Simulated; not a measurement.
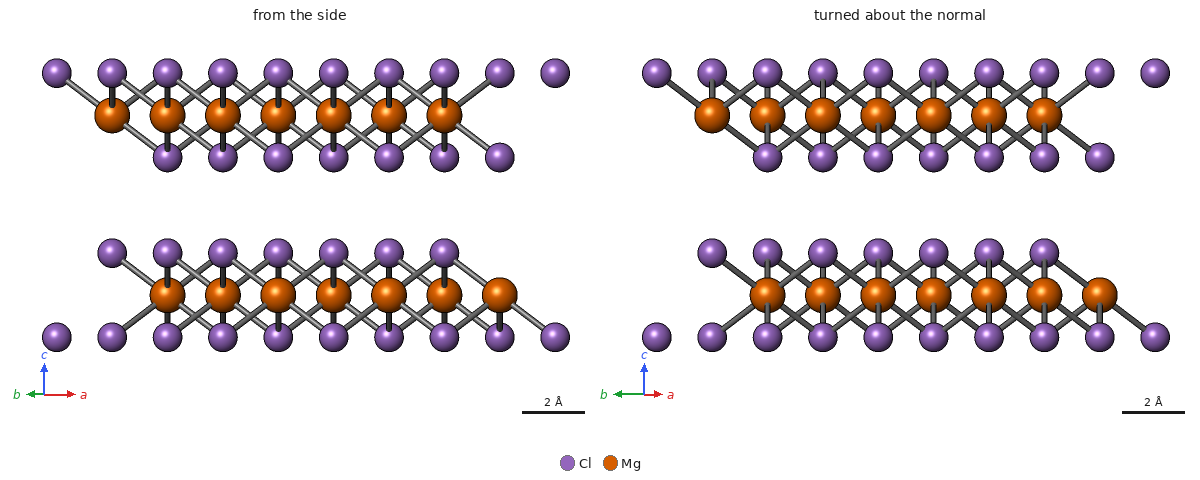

A ball-and-stick picture of a periodic slab, seen from the side and turned about the normal. The surface normal points up in side views; the vacuum is left out. 3×3 cells are drawn in the plane, with atoms at the edges repeated.

The cell holds 2 Mg, 4 Cl. The slab was cut from bulk MgCl2 (R-3m).

> What do the upper and lower surfaces expose?

The top face ends in Cl, the bottom face in Cl. The two faces are alike.

> What is its extent along the surface normal?

About 9 Å from the lowest to the highest atom.

> Give the sequence of planes from the top.

Six planes: Cl / Mg / Cl / Cl / Mg / Cl.

> Which crystal face is exposed?

(0 0 1).

Theory: DFT PBE+D3(BJ), scalar-relativistic, plane waves, PAW. Numerical settings: a basis cut at 420 eV, the zone sampled with 9×9×1 points, Gaussian smearing of 0.05 eV, no spin polarisation.

> Where are the valence and conduction edges, measured from the vacuum above the top face?

The valence edge lies 8.20 eV below it (ionisation potential) and the conduction edge 2.28 eV (electron affinity). These are Kohn-Sham band edges, only estimates of the true removal and addition energies, and on cut faces they can belong to dangling-bond states in place of the bulk bands.

Starting structure: a structure based on an entry of the Crystallography Open Database, from which, or from its relaxed cell, a slab was cut. The atoms were relaxed in a fixed cell with the program, DFT PBE+D3(BJ), scalar-relativistic, plane waves, PAW, but for three held in place.

Cost: a run of the PBE+D3(BJ) relaxation behind this (6 atoms in its input) took 18 s on one thread (processor not recorded). The program was a development build.
